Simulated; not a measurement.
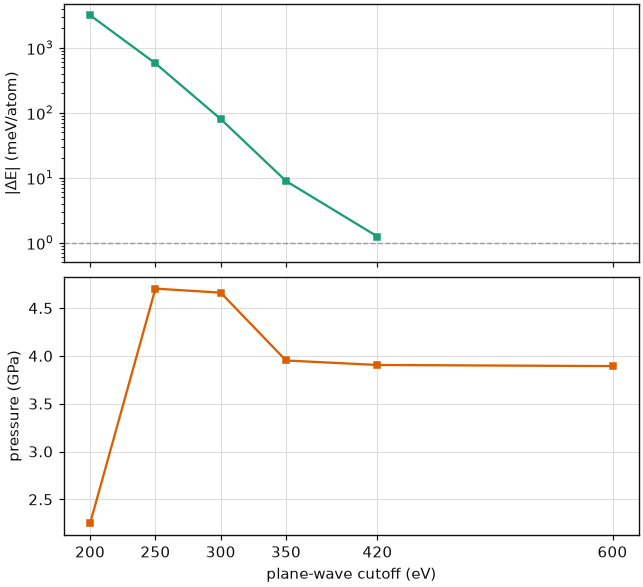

One cell, run at 6 values of the plane-wave cutoff (density cutoff scaled with it).
The run: Al2Ru (P1, 3 atoms in the cell), by DFT PBE, scalar-relativistic, plane waves, PAW; 10×10×12 k-mesh, Gaussian smearing of 0.1 eV.
ΔE is the free energy less its value at the largest setting, 600 eV.
Dashed lines or grey bands mark the tolerance: 1 meV/atom.
The pressure holds the program's Pulay correction for the finite basis; without it, low cutoffs would be much further off.
The atoms sit off their equilibrium sites.

Q: What is enough for the free energy to 1 meV/atom?

A: The free energy at the last setting but one, 420 eV, is still more than 1 meV/atom from the largest setting's value, so the scan doesn't show it converged. It is off by 3200 meV/atom at 200 eV, 80 meV/atom at 300 eV and 1.2 meV/atom at 420 eV (always above it). The smaller bases give higher energies, which fall towards the limit as the basis grows.

Q: How does the pressure behave (tolerance 0.1 GPa)?

A: The pressure is within 0.1 GPa of the largest setting's value from 350 eV on. It is 2.2 GPa at 200 eV, 4.7 GPa at 250 eV, 4.7 GPa at 300 eV and 3.9 GPa at 600 eV.

Timing: 6 timed runs behind this (PBE single point; inputs of 3 atoms) took 11 to 41 s of wall time each (median 17 s), on one thread of Intel Xeon at 2.7 GHz. Launch command: `dft run input.yaml --threads 1 --pin off --max-ram 2560MiB --backend cpu --events-out ev --progress --plain --runs-dir out`. The hosts were shared, so the times are rough. The program was a development build.
